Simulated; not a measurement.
Input file:

```
crystal:
  lattice:
    - [5.2555626904, 0.0, 0.0]
    - [0.0, 12.7091691331, 0.0]
    - [0.0, 0.0, 5.5397686256]
  atoms:
    - { symbol: Sb, position: [0.0573292203, 0.1270279763, 0.1767105349] }
    - { symbol: Sb, position: [0.4426707797, 0.3729720237, 0.1767105349] }
    - { symbol: Sb, position: [0.5573292203, 0.8729720237, 0.3232894651] }
    - { symbol: Sb, position: [0.9426707797, 0.6270279763, 0.3232894651] }
    - { symbol: Sb, position: [0.9426707797, 0.8729720237, 0.8232894651] }
    - { symbol: Sb, position: [0.5573292203, 0.6270279763, 0.8232894651] }
    - { symbol: Sb, position: [0.4426707797, 0.1270279763, 0.6767105349] }
    - { symbol: Sb, position: [0.0573292203, 0.3729720237, 0.6767105349] }
    - { symbol: O, position: [0.25, 0.25, 1.0192884057] }
    - { symbol: O, position: [0.75, 0.75, 0.4807115943] }
    - { symbol: O, position: [0.75, 0.75, -0.0192884057] }
    - { symbol: O, position: [0.25, 0.25, 0.5192884057] }
    - { symbol: O, position: [0.1514727251, 0.0585935267, 0.8552686003] }
    - { symbol: O, position: [0.3485272749, 0.4414064733, 0.8552686003] }
    - { symbol: O, position: [0.6514727251, 0.9414064733, 0.6447313997] }
    - { symbol: O, position: [0.8485272749, 0.5585935267, 0.6447313997] }
    - { symbol: O, position: [0.8485272749, 0.9414064733, 0.1447313997] }
    - { symbol: O, position: [0.6514727251, 0.5585935267, 0.1447313997] }
    - { symbol: O, position: [0.3485272749, 0.0585935267, 0.3552686003] }
    - { symbol: O, position: [0.1514727251, 0.4414064733, 0.3552686003] }
basis:
  ecutwfc: 420
kpoints:
  mp_grid: { grid: [6, 2, 6] }
hamiltonian:
  xc: pbe
scf:
  occupations: { method: fixed }
output:
  forces: true
  stress: true
  eigenvalues: true
  write_density: true
  write_potential: true
  elf: true
  volumetric_format: npy
relax:
  adjacent_minimum: "off"
  f_tol: 0.001
  max_steps: 60
  cell: { stress_tol: 0.01 }
```

Launched as:

```sh
dft run input.yaml --threads 8 --pin off --max-ram 22528MiB --backend cpu --events-out ev --progress --plain --runs-dir out
```

Below, planes, directions and counts refer to the conventional cell (a = 5.26 Å, b = 12.71 Å, c = 5.54 Å, α = 90.00°, β = 90.00°, γ = 90.00°).

The fields are those of the relaxed geometry.

Space group Pccn.

All numbers below come from an electronic-structure code, DFT PBE, scalar-relativistic, plane waves, PAW.

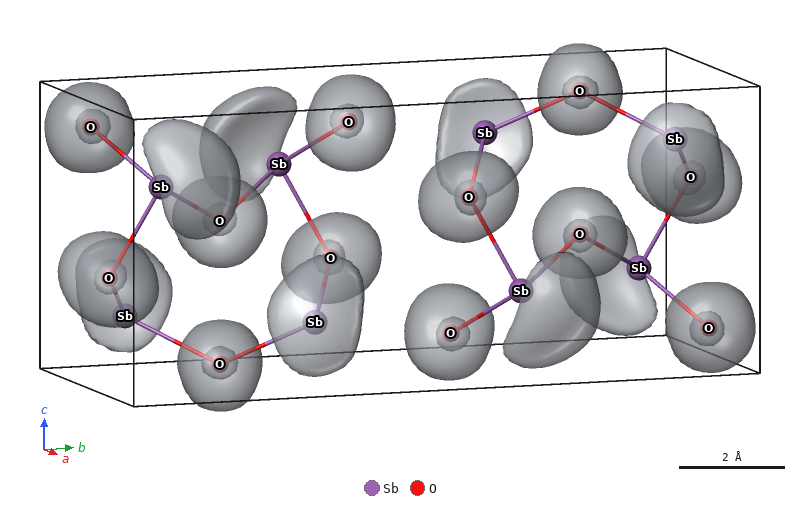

Sb₂O₃. Isosurface of the electron localisation function at 0.65 (grey), seen slightly off an axis. Core shells and regions of very low density are left out. Sticks mark near contacts.

Core electrons are frozen (PAW), and the valence fields are smoothed inside the atomic spheres.

Identify the bonds, lone pairs and shells in this picture.

At this value the surface marks out eight lobes on Sb, pointing away from the bonds (lone pairs) and twelve regions wrapped around O (the valence shell of each), counted in one cell of 20 atoms. Any copies at cell faces, edges or corners count once. Along the contacts the grid gives the following. Sb–O (2.02 Å): the ELF peaks at about 0.80 in the valence shell of O, 0.6 Å from its nucleus, and is about 0.30 at the midpoint.

Does the calculation make it a metal, or give it a gap?

It is gapped, with a Kohn–Sham gap of 2.3 eV on the k-point mesh, an upper bound to the gap of this method.

Cost: the PBE cell relaxation behind this (20 atoms in its input) took 2.4 min (wall time) on 8 threads of Arm Neoverse V1, with a peak memory of 2.5 GiB. The host was shared with other jobs. The program was a development build.
